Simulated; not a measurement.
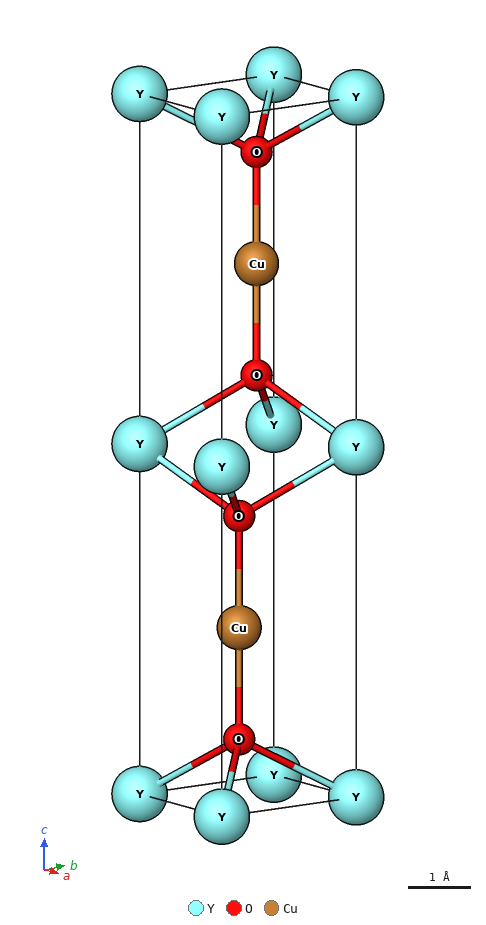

This ball-and-stick model is shown slightly off an axis. Lines trace the edges of the conventional unit cell. Cell: a = 3.58 Å, b = 3.58 Å, c = 11.53 Å, α = 90.00°, β = 90.00°, γ = 120.00°.

Note that this is an entry, possibly a prediction, of the Crystallography Open Database, scaled to 103.2 % of the listed volume, and that it hasn't been relaxed. It was run through an electronic-structure code as a DFT input.

Give a description of the structure.

It has the composition YCuO₂. Space group: P6_3/mmc (No. 194). Lattice: primitive hexagonal. Type of structure: delafossite (2H) type. In the cell are 2 Y, 2 Cu, 4 O, which makes 2 formula units. The neighbours of Y are six O in a distorted octahedral arrangement at about 2.3 Å. The O atoms are each bonded to three Y and one Cu in a distorted tetrahedral arrangement (about 2.3 Å to Y, 1.8 Å to Cu). The coordination shell of Cu holds two O in a linear arrangement at about 1.8 Å. The bonds build a three-dimensional framework.

The numbers come from an electronic-structure code, DFT, PAW plane waves, r2SCAN0, using a 500 eV plane-wave basis, k-points about 0.34 Å⁻¹ apart, Fermi-Dirac smearing of 0.1 eV, no spin polarisation.

What is the band gap, if any?

An insulator at this level, with a gap of 4.89 eV on the k-mesh.

What does a Bader analysis give?

Y +2.31 e; Cu +0.57 e; O -1.44 e.

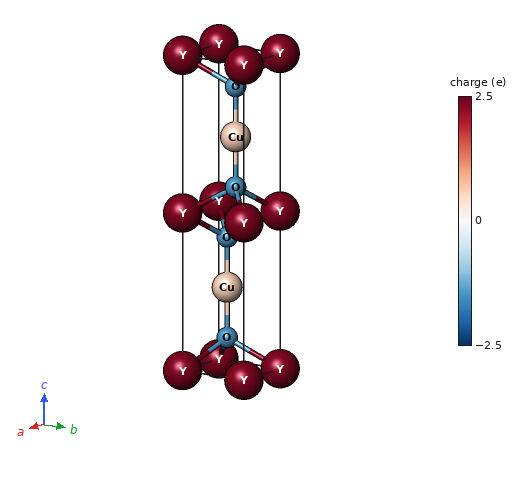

The atoms coloured by those charges. The run's cell of 8 atoms is drawn, so axes and origin can differ from the first picture.

Do the forces and the stress vanish for this geometry?

No. The largest force is 0.03 eV/Å. The pressure is -6.1 GPa, so the cell would contract.

The run behind this (8 atoms in its input) needed 7.3 min on 2 threads of Arm Neoverse V1, with a peak memory of 3.8 GiB. The command was `dft run input.yaml --threads 2 --pin off --max-ram 5120MiB --backend cpu --events-out ev --progress --plain --runs-dir out`. The host was shared, so the time is rough. The program was a development build.
